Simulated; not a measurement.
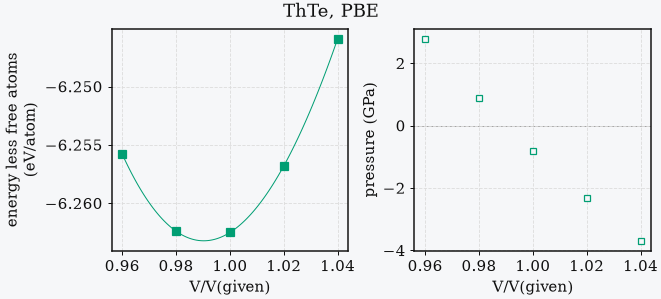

Plotted: energy less free atoms and pressure against V/V(given) for ThTe, space group Pm-3m (No. 221).

Starting cell:
```cif
data_structure
_symmetry_space_group_name_H-M 'P 1'
_symmetry_Int_Tables_number 1
_cell_length_a 3.8669
_cell_length_b 3.8669
_cell_length_c 3.8669
_cell_angle_alpha 90.000
_cell_angle_beta 90.000
_cell_angle_gamma 90.000
_cell_volume 57.82
loop_
_atom_site_label
_atom_site_type_symbol
_atom_site_fract_x
_atom_site_fract_y
_atom_site_fract_z
_atom_site_occupancy
Th1 Th 0.50000 0.50000 0.50000 1
Te1 Te 0.00000 0.00000 0.00000 1
```

How it was computed, with an electronic-structure code: periodic Kohn-Sham DFT of a crystal at fixed atoms, scaled to the stated factor times the given cell; pressure positive in compression, energy less spherical unpolarised free atoms. Level: PBE, no spin-orbit coupling.

```tsv
setting	value
method	all-electron LAPW
relativity	scalar
k mesh	11×11×11
occupations	Fermi–Dirac
smearing width	0.05 eV
basis error target	1 (meV/atom)
nucleus	Gaussian
```

V(given) is 28.91 Å³/atom.

Question: How stiff is the solid, and where is its volume at rest?

Answer: A third-order Birch–Murnaghan fit gives V0 = 28.63 Å³/atom, B0 = 84 GPa and B′ = 4.5.

Question: How does the pressure vary with V/V(given)?

Answer: It falls from 2.787 GPa at V/V(given) 0.96 to −3.694 GPa at 1.04, and changes sign near 0.99.

Keep in mind: no spin-orbit coupling on heavy atoms.

Timing: 5 timed runs behind this (inputs of 2 atoms) took 25 to 35 s of wall time each (median 26 s), on one thread (processor not recorded). The program was a development build.
